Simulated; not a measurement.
# Geometry relaxation, with input and output: Ga$_{2}$O$_{3}$ (part 1 of 3)

Ga$_{2}$O$_{3}$ (C2/m, 10 atoms in the cell), computed with DFT PBE, scalar-relativistic, plane waves, PAW, no spin polarisation.

The structure derives from a Materials Project entry. It belongs to a series of runs on one base structure; here: film's bulk on the substrate's plane, third vector and atoms relaxed.

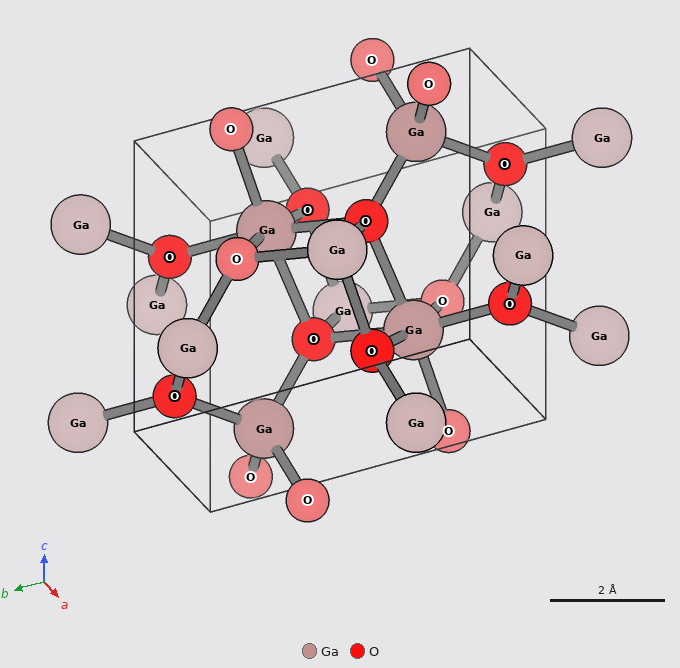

Fig. 1: The starting structure (ball-and-stick view of the cell of the calculation, seen at an oblique angle; neighbours outside the cell are drawn fainter).

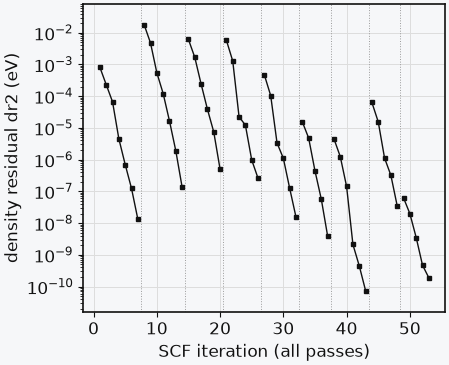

Fig. 2: Convergence of the self-consistent field: density residual dr2 against the SCF iteration. The dotted lines part the SCF passes of the relaxation: geometry steps, rejected trials and re-solves on a re-selected basis. The 9 passes take 5 to 7 iterations each, 53 in all.

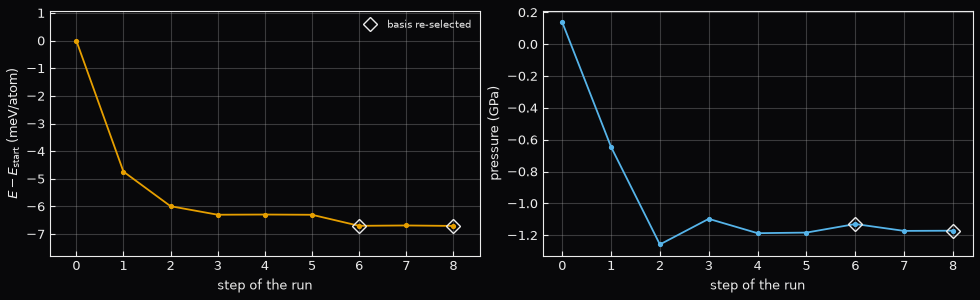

Fig. 3: Progress of the relaxation, step by step (the first geometry is step 0 here and step 1 in the log).

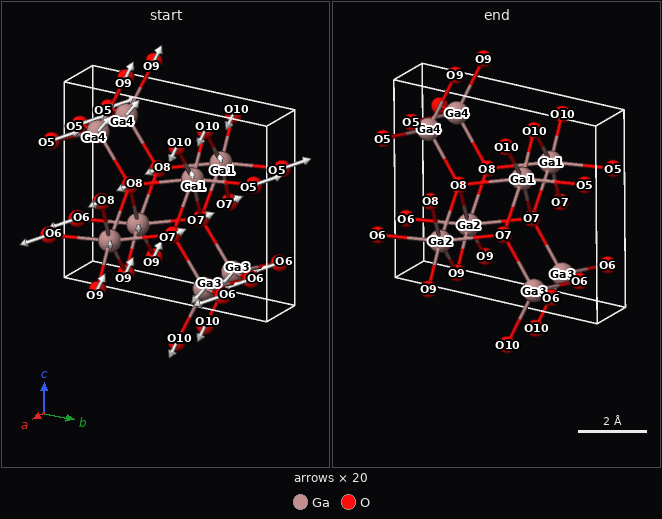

Fig. 4: Before (left) and after (right) the relaxation, at one scale (ball-and-stick view of the cell of the calculation, repeated 2 × 1 × 1, with bonded neighbours outside it, seen slightly off an axis). The white arrows give the displacements (without the part carried along by the change of the cell), magnified 20 times. After 6 geometry steps the energy has fallen by 6.7 meV per atom. Largest force component: 0.66 eV/Å at the start, 0.0037 eV/Å at the end. The pressure goes from 0.14 to −1.17 GPa. The largest moves relative to the cell, 0.048 Å, are those of O5 and O6. By element the largest moves are O 0.048 Å, Ga 0.032 Å. Cell: a stays at 3.218 Å, b stays at 6.152 Å, c 5.878 → 5.941 Å (+1.1 %), α 102.6° → 103.6°. Volume +0.6 %. Among the contacts that change: Ga1–O5 1.882 → 1.923 Å, Ga3–O7 1.853 → 1.886 Å, Ga3–O6 1.893 → 1.878 Å, Ga1–O10 2.019 → 2.004 Å. Among the angles that change: O7–Ga3–O10 121.2° → 123.8°, Ga1–O8–Ga4 113.8° → 111.7°. The space group stays C2/m (No. 12). The energy change given includes the shifts at the re-selections in mid-walk, which come without any move. A last SCF at the same geometry on a re-selected plane-wave basis shifts the energy by next to nothing (0.0 meV per atom). (Atoms are counted from 1 in the order of the input.)

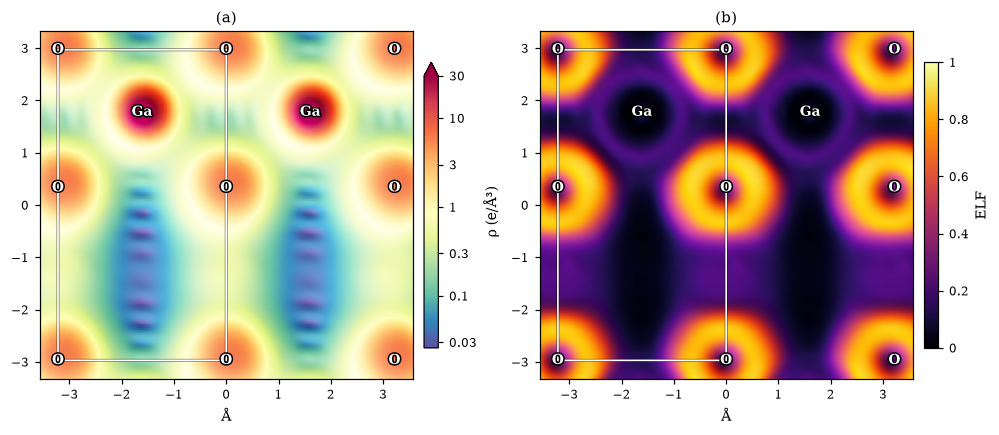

Fig. 5: (a) valence charge density (pseudo); (b) electron localisation function on the (100) plane of the conventional cell. Atoms in the plane: Ga and O. Away from the nuclei the density in this plane falls to 0.03 e/Å³ at its lowest. In a PAW calculation such maps are meaningful between the atoms, not at the nuclei.

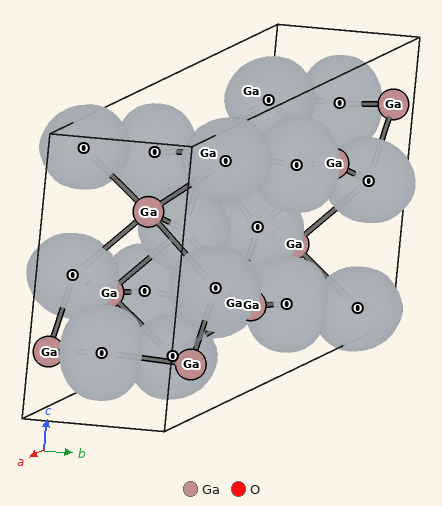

Fig. 6: Isosurface of the ELF at 0.6 (grey), seen slightly off an axis. Only the valence region is drawn (cores and ρ < 0.01 e/Å³ removed). Sticks mark near contacts. The outline is the cell set on symmetry axes. Values along some short contacts: Ga–O (1.86 Å): the ELF is about 0.40 at the midpoint. Ga–O (1.92 Å): the ELF is about 0.35 at the midpoint.

These pictures come from the run below.

**Input file**
```yaml
crystal:
  lattice:
    - [3.218370804, 0.0, 0.0]
    - [-1.609185402, 5.9379498125, 0.0]
    - [0.0, -1.327627939, 5.726353582]
  atoms:
    - { symbol: Ga, position: [0.3414969633, 0.6829939266, 0.6858233476] }
    - { symbol: Ga, position: [0.6585030367, 0.3170060734, 0.3141766524] }
    - { symbol: Ga, position: [0.9100736972, 0.8201473944, 0.2052722648] }
    - { symbol: Ga, position: [0.0899263028, 0.1798526056, 0.7947277352] }
    - { symbol: O, position: [0.5039752966, 0.0079505932, 0.7433114551] }
    - { symbol: O, position: [0.4960247034, 0.9920494068, 0.2566885449] }
    - { symbol: O, position: [0.8263047161, 0.6526094323, 0.4356657561] }
    - { symbol: O, position: [0.1736952839, 0.3473905677, 0.5643342439] }
    - { symbol: O, position: [0.1635091317, 0.3270182634, 0.1092019212] }
    - { symbol: O, position: [0.8364908683, 0.6729817366, 0.8907980788] }
basis:
  ecutwfc: 420
kpoints:
  mp_grid: { grid: [9, 5, 5] }
hamiltonian:
  xc: pbe
scf:
  occupations: { method: gaussian, width: 0.02 }
output:
  forces: true
  stress: true
  eigenvalues: true
  write_density: true
  write_potential: true
  elf: true
  volumetric_format: npy
relax:
  adjacent_minimum: "off"
  f_tol: 0.01
  max_steps: 50
  cell: { fix: [a, b, gamma], stress_tol: 0.1 }
```

Launch command:
```bash
dft run input.yaml --threads 8 --pin off --max-ram 20480MiB --backend cpu --events-out ev --progress --plain --runs-dir out
```

**The program's output**
```
Warning: crystal.symmetry: narrowed to the stabiliser of the k-point mesh — unitary ops 4 → 2; excluded 2 operations that carry a point of the 9×5×5 mesh (shift [0, 0, 0]) off the mesh (the run samples exactly the mesh kpoints.mp_grid names, as under crystal.symmetry.detect: false, and its converged state has the mesh's symmetry, not the crystal's; ε∞, the Born charges and the force constants of a linear response (`dielectric:` by the response, `phonons.method: dfpt`) are averaged over those of the crystal's operations that the state keeps within a tolerance, where `mesh_tensors`, `unaveraged_element` or `gamma_mean_max_change_ev_ang2` stands beside them; a row that `dielectric.field_direction` solves alone is averaged likewise, with nothing beside; a Γ-centred mesh of equal divisions is mapped onto itself by every operation and keeps the whole group, as does a half-shifted one under kpoints.further_shifts: images)
Engine: dft, aarch64-unknown-linux-gnu
Pseudopotentials: kind: paw
Pseudopotential: Ga, paw, valence charge 13, recommended cutoff 420 eV (normal), Ga.paw
Pseudopotential: O, paw, valence charge 6, recommended cutoff 420 eV (normal), O.paw
Functional definition: PBE
  parameter kappa = 0.804
  parameter beta = 0.06672455060314922
  exchange = pbe_x(kappa = kappa, mu = beta*pi^2/3)
  correlation = pbe_c(beta = beta)
Crystal: 10 atoms, lattice volume = 109.434 Å³
Basis set: ecut = 420 eV, 2159 PW (Γ), exchange–correlation on 48×90×80 points (8 copies of the dense FFT grid, shifted against one another)
Bands: 54, of which v1, the nominal top of the filled ones, is band 44 counted from 1 (43 counted from 0)
Symmetry: 2 space group operations
k-points: 113 of 225
Non-local potential: Ga, projectors of the file, l = 0: 2, l = 1: 2, l = 2: 3, l = 3: 1
Non-local potential: O, projectors of the file, l = 0: 2, l = 1: 2, l = 2: 1
PAW form: soft (Blöchl's): semilocal exchange-correlation on the pseudo side does not see the compensation charge
PAW one-centre angular grid: Ga, 590 points (default); XC on 64 Gauss nodes
PAW one-centre angular grid: O, 110 points (default); XC on 64 Gauss nodes
Initial density: superposition of atomic densities (neutral atoms: chi_scale 0, normalization atom), corrected by the library's trained network
Initial wavefunctions: pseudopotential atomic-orbital guess
Functional: x = pbe(κ = 0.804, μ = 0.2195149727645171), c = pbe(β = 0.06672455060314922)
SCF iter   1: F=—  HF=-18539.874224 eV  |F-HF|=—  |Δ(HF+E_count)|=         —  Δρ=1.19e-3  dr2=8.09e-4  ethr=1.77e-3  ⟨swp⟩=6.1  Hψ=22123  notcnv=0  defer=11
preconditioner: auto → Resta (q_TF=auto, 2.631 Å⁻¹)  ε∞=4.7  [insulator: Δε(μ)=1.945 eV  Ē_g=17.341 eV  σ=0.020 eV  W_gap=1.00  n_scr=36 (ndim 8)  ℏωp=33.3 eV  f_vac=0.016  D(μ)=0.00/eV (n_scr^D=0)  ε∞_Penn≈4.7]
SCF iter   2: F=—  HF=-18539.875417 eV  |F-HF|=—  |Δ(HF+E_count)|=   1.19e-3  Δρ=6.38e-4  dr2=2.30e-4  ethr=9.20e-7  ⟨swp⟩=2.2  Hψ=12290  notcnv=0  defer=288
SCF iter   3: F=—  HF=-18539.875828 eV  |F-HF|=—  |Δ(HF+E_count)|=   4.11e-4  Δρ=2.51e-4  dr2=6.61e-5  ethr=2.62e-7  ⟨swp⟩=2.0  Hψ=10109  notcnv=0  defer=288
SCF iter   4: F=—  HF=-18539.875920 eV  |F-HF|=—  |Δ(HF+E_count)|=   9.13e-5  Δρ=7.12e-5  dr2=4.49e-6  ethr=7.51e-8  ⟨swp⟩=2.0  Hψ=9480  notcnv=0  defer=288
SCF iter   5: F=—  HF=-18539.875922 eV  |F-HF|=—  |Δ(HF+E_count)|=   2.06e-6  Δρ=2.48e-5  dr2=6.99e-7  ethr=5.10e-9  ⟨swp⟩=2.0  Hψ=7622  notcnv=0  defer=288
SCF iter   6: F=—  HF=-18539.875922 eV  |F-HF|=—  |Δ(HF+E_count)|=   4.98e-7  Δρ=1.29e-5  dr2=1.23e-7  ethr=7.94e-10  ⟨swp⟩=2.0  Hψ=10558  notcnv=0  defer=288
SCF iter   7: F=-18539.875922 eV  HF=-18539.875922 eV  |F-HF|=2.83e-9  |Δ(HF+E_count)|=   1.51e-8  Δρ=3.89e-6  dr2=1.32e-8  ethr=1.14e-10  ⟨swp⟩=12.5  Hψ=43119  notcnv=0
SCF 1 converged in 7 iterations: F = -18539.875922 eV  dr2 = 1.32e-8
  greatest PAW one-centre occupation: 0.998 electrons in one spin orbital (limit 2), on the Ga atom at site 1 (counted from 0), in its partial waves of l = 2
relax step   1: F+E_penalty+E_count = -18539.87592231 eV  Δ(F+E_penalty+E_count) = +0.000e0 eV  max|allowed force component| = 6.558e-1 eV/Å  Δτ_max = 0.0000 Å  P = +0.139 GPa  Ω = 109.434 Å³  fix = [a, b, gamma]  reactions: a -8.269, b +7.498 GPa; gamma -2.033 GPa/rad  (7 SCF iters, dr2 threshold 1.00e-7 eV, accepted)
Crystal: 10 atoms, lattice volume = 109.843 Å³
Basis set: ecut = 420 eV, 2171 PW (Γ), exchange–correlation on 48×90×80 points (8 copies of the dense FFT grid, shifted against one another)
Initial density: handed on by an earlier stage of this run
Initial wavefunctions: those handed on with the density
iter 1 solved again at ethr=2.00e-5 eV; its pass at ethr=3.10e-3 eV (dr2=1.76e-2 eV) is discarded
SCF iter   1: F=—  HF=-18539.927431 eV  |F-HF|=—  |Δ(HF+E_count)|=         —  Δρ=7.17e-3  dr2=1.77e-2  ethr=2.00e-5  ⟨swp⟩=2.5  Hψ=27473  notcnv=0
preconditioner: auto → Resta (q_TF=auto, 2.629 Å⁻¹)  ε∞=4.7  [insulator: Δε(μ)=1.980 eV  Ē_g=17.317 eV  σ=0.020 eV  W_gap=1.00  n_scr=36 (ndim 8)  ℏωp=33.2 eV  f_vac=0.015  D(μ)=0.00/eV (n_scr^D=0)  ε∞_Penn≈4.7]
SCF iter   2: F=—  HF=-18539.923773 eV  |F-HF|=—  |Δ(HF+E_count)|=   3.66e-3  Δρ=3.57e-3  dr2=4.75e-3  ethr=2.00e-5  ⟨swp⟩=3.1  Hψ=10522  notcnv=0
SCF iter   3: F=—  HF=-18539.923313 eV  |F-HF|=—  |Δ(HF+E_count)|=   4.60e-4  Δρ=7.76e-4  dr2=5.48e-4  ethr=5.39e-6  ⟨swp⟩=2.1  Hψ=11605  notcnv=0  defer=1
SCF iter   4: F=—  HF=-18539.923324 eV  |F-HF|=—  |Δ(HF+E_count)|=   1.15e-5  Δρ=2.87e-4  dr2=1.21e-4  ethr=6.23e-7  ⟨swp⟩=2.0  Hψ=10901  notcnv=0  defer=1
SCF iter   5: F=—  HF=-18539.923320 eV  |F-HF|=—  |Δ(HF+E_count)|=   4.56e-6  Δρ=1.13e-4  dr2=1.65e-5  ethr=1.37e-7  ⟨swp⟩=2.6  Hψ=9810  notcnv=0  defer=1
SCF iter   6: F=—  HF=-18539.923320 eV  |F-HF|=—  |Δ(HF+E_count)|=   4.78e-8  Δρ=3.80e-5  dr2=1.89e-6  ethr=1.87e-8  ⟨swp⟩=2.0  Hψ=10614  notcnv=0  defer=1
SCF iter   7: F=-18539.923320 eV  HF=-18539.923320 eV  |F-HF|=8.50e-9  |Δ(HF+E_count)|=   1.24e-7  Δρ=1.06e-5  dr2=1.35e-7  ethr=1.14e-9  ⟨swp⟩=10.6  Hψ=53020  notcnv=0
SCF 2 converged in 7 iterations: F = -18539.923320 eV  dr2 = 1.35e-7
relax step   2: F+E_penalty+E_count = -18539.92331964 eV  Δ(F+E_penalty+E_count) = -4.740e-2 eV  max|allowed force component| = 3.840e-1 eV/Å  Δτ_max = 0.0285 Å  P = -0.645 GPa  Ω = 109.843 Å³  energy of the carried Pulay correction = -1.879e-3 eV  fix = [a, b, gamma]  reactions: a -7.915, b +5.291 GPa; gamma -1.434 GPa/rad  (7 SCF iters, dr2 threshold 1.00e-6 eV, accepted)
Crystal: 10 atoms, lattice volume = 110.174 Å³
Basis set: ecut = 420 eV, 2179 PW (Γ), exchange–correlation on 48×90×80 points (8 copies of the dense FFT grid, shifted against one another)
iter 1 solved again at ethr=6.84e-6 eV; its pass at ethr=3.10e-3 eV (dr2=6.02e-3 eV) is discarded
```

Run time: the PBE cell relaxation behind this (10 atoms in its input) took 1.7 min of wall time on 8 threads of Arm Neoverse N1, with a peak memory of 0.93 GiB. The host was shared, so the time is rough. The program was a development build.
